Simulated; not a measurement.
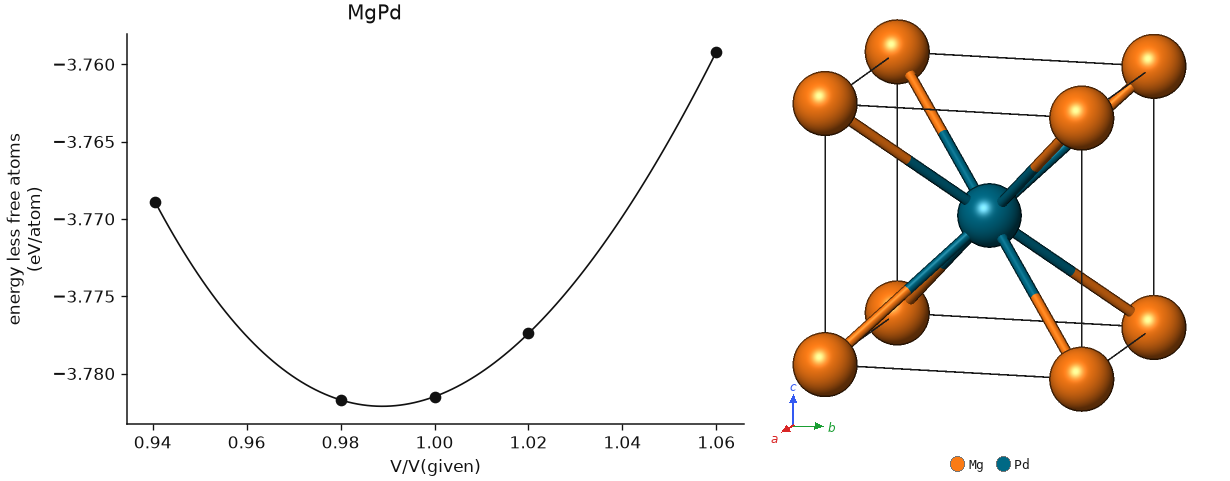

The picture above shows the energy less free atoms against V/V(given) for MgPd, space group Pm-3m (No. 221). The conventional cell is drawn beside the plot.

The given structure:
```xyz
2
Lattice="3.1554 0.0000 0.0000 0.0000 3.1554 0.0000 0.0000 0.0000 3.1554" Properties=species:S:1:pos:R:3 pbc="T T T"
Mg    0.0000    0.0000    0.0000
Pd    1.5777    1.5777    1.5777
```

Computed with an electronic-structure code: periodic Kohn-Sham DFT of a crystal at fixed atoms, scaled to the stated factor times the given cell; pressure positive in compression, energy less spherical unpolarised free atoms. Level: PBEsol.

- method: all-electron LAPW
- relativity: scalar
- k mesh: 13×13×13
- occupations: Fermi–Dirac
- smearing width: 0.08 eV
- basis error target: 0.25 (meV/atom)
- nucleus: Gaussian

V(given) is 15.71 Å³/atom.

From this curve and the settings, what does the calculation give for the pressure at the same points?

The pressure falls from 5.9 GPa at V/V(given) 0.941 to −6.2 GPa at 1.060, and changes sign near 0.989.

| V/V(given) | pressure (GPa) |
| --- | --- |
| 0.941 | 5.9 |
| 0.980 | 1.0 |
| 1.000 | −1.1 |
| 1.020 | −3.0 |
| 1.060 | −6.2 |

Run times: 5 timed runs behind this (inputs of 2 atoms) needed 10 to 22 s of wall time each (median 12 s), on one thread of Intel Xeon 6975P-C (Granite Rapids). Launch command: `dft run input.yaml --threads 1 --pin off --max-ram 2048MiB --backend cpu --events-out ev --progress --plain --runs-dir out`. The hosts were shared with other jobs. The program was a development build.
